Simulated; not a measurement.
System: In2Ni3S2.

The calculation's input:

```
crystal:
  lattice:
    - [2.6888421947, 1.5524037649, 4.4940345138]
    - [-2.6888421947, 1.5524037649, 4.4940345138]
    - [0.0, -3.1048075299, 4.4940345138]
  atoms:
    - { symbol: In, position: [0.5, 0.5, 0.5] }
    - { symbol: In, position: [0.0, 0.0, 0.0] }
    - { symbol: Ni, position: [0.5, 0.0, 0.0] }
    - { symbol: Ni, position: [0.0, 0.5, 0.0] }
    - { symbol: Ni, position: [0.0, 0.0, 0.5] }
    - { symbol: S, position: [0.72308081, 0.72308081, 0.72308081] }
    - { symbol: S, position: [0.27691919, 0.27691919, 0.27691919] }
basis:
  ecutwfc: 420
kpoints:
  mp_grid: { grid: [12, 12, 12] }
hamiltonian:
  xc: pbesol
scf:
  occupations: { method: gaussian, width: 0.1 }
output:
  forces: true
  stress: true
  eigenvalues: true
  write_density: true
  write_potential: true
  elf: true
  volumetric_format: npy
relax:
  adjacent_minimum: "off"
  f_tol: 0.005
  max_steps: 80
  cell: { stress_tol: 0.05 }
```

Launched as:

```sh
dft run input.yaml --threads 2 --pin off --max-ram 5120MiB --backend cpu --events-out ev --progress --plain --runs-dir out
```

Below, planes, directions and counts refer to the conventional cell (a = 5.32 Å, b = 5.32 Å, c = 13.39 Å, α = 90.00°, β = 90.00°, γ = 120.00°).

The fields are those of the run's last geometry, not of the input's.

Space group R-3m; a cell that goes back to a database of computed crystals (as listed there, or changed since), not necessarily the ambient phase; computed without spin polarisation.

Level of theory: DFT PBEsol, scalar-relativistic, plane waves, PAW.

> What can the converged valence pseudo-density and electron localisation function tell about the bonding?

Ni–S (2.15 Å): ρ at the midpoint is about 0.72 e/Å³; the ELF peaks at about 0.80 in the valence shell of S, 0.8 Å from its nucleus, and is about 0.50 at the midpoint.
In–S (2.97 Å): the density is about 0.18 e/Å³ at the midpoint; the ELF peaks at about 0.90 in the valence shell of S, 0.8 Å from its nucleus, and drops to about 0.15 between the two atoms.
In–S (3.16 Å): ρ at the midpoint is about 0.16 e/Å³; the ELF is about 0.25 at the midpoint: no shared electron pair shows on this line.

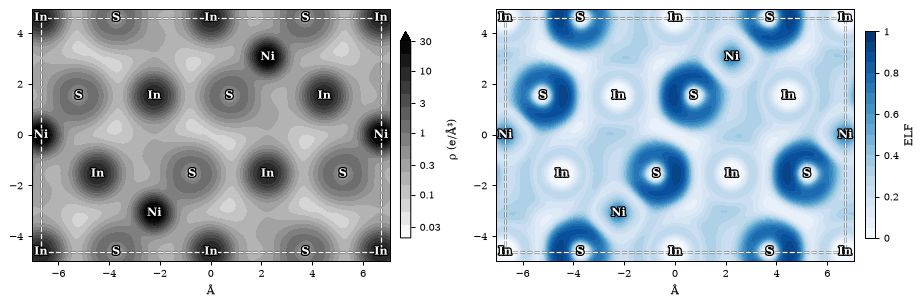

Computed valence pseudo-density and electron localisation function on the (110) plane of the conventional cell, in this order. 

Core electrons are frozen (PAW), and the valence fields are smoothed inside the atomic spheres.

Run time: a run of the PBEsol cell relaxation behind this (7 atoms in its input) took 3.8 min on 2 threads of Arm Neoverse V2, with a peak memory of 1.1 GiB. The host was shared, and the program was a development build.
